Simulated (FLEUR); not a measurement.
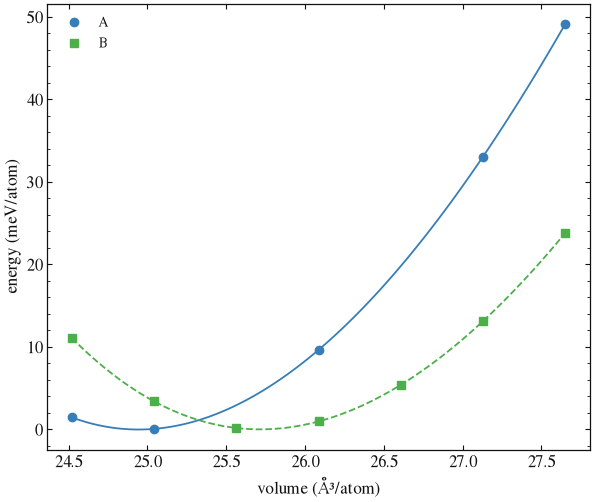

The figure compares two calculations of the energy against volume, each curve from its own zero. The first is for PbS, space group Fm-3m (No. 225).

The cell holds 2 atoms.

Calculation (FLEUR MaX-R8.1 (later development tree)): all-electron LAPW DFT, no spin polarisation; energies at scaled volumes of the given cell, shape and fractions fixed, counted from the fit's minimum, third-order Birch-Murnaghan fit. Level: PBEsol.

- k mesh: 8×8×8
- occupations: Fermi–Dirac
- smearing width: 0.05 eV
- potentials: all electron
- program settings: basis FLAPW, kmax 4.54 1/bohr

In the second, the level changes from PBEsol to LDA.

**Which of A and B is the second calculation, and what did the change do?**

A. The equilibrium volume falls from 25.71 to 24.94 Å³/atom (−3.0 %) and the bulk modulus rises from 59.1 to 63.7 GPa (+7.8 %).

For both, limits of the calculation: spin-orbit coupling left out, heavy elements.

V0 and the bulk modulus come from third-order Birch–Murnaghan fits.
